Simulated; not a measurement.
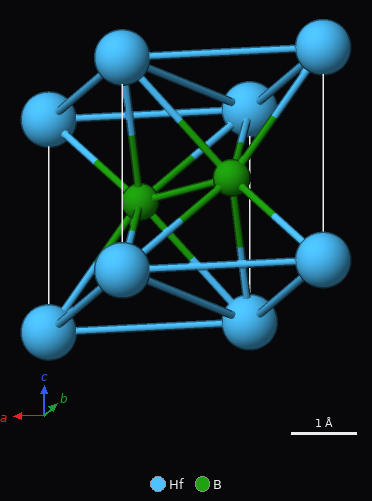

Phonons of crystalline HfB2, space group P6/mmm (No. 191), at the zone centre. Style: ball-and-stick. Shown: the cell of the calculation, from a free direction.

These are results of DFT PBE, scalar-relativistic, plane waves, PAW, not measurements. Settings: plane-wave cutoff 420 eV; k-point mesh 18 × 18 × 14; occupations fermi dirac; smearing width 0.15 eV; no spin polarisation.

The frequencies depend somewhat on the k-mesh and the smearing.

Question: List the optical modes.

Answer: The calculation's cell holds 3 atoms, so there are 6 optical modes, in 4 levels. The optical modes span E₁u + A₂u + B₁g + E₂g. No level is unstable.

| level | symmetry | frequency (cm⁻¹) | activity |
| --- | --- | --- | --- |
| 1 | E₁u | 436 | infrared-active |
| 2 | A₂u | 462 | infrared-active |
| 3 | B₁g | 534 | silent |
| 4 | E₂g | 797 | Raman-active |

In this calculation the crystal has no gap, so free carriers would screen its infrared response.

The modes drawn as arrows (one member of each degenerate set):

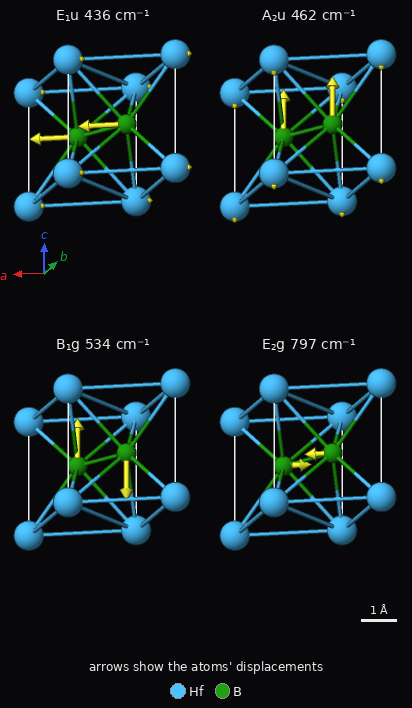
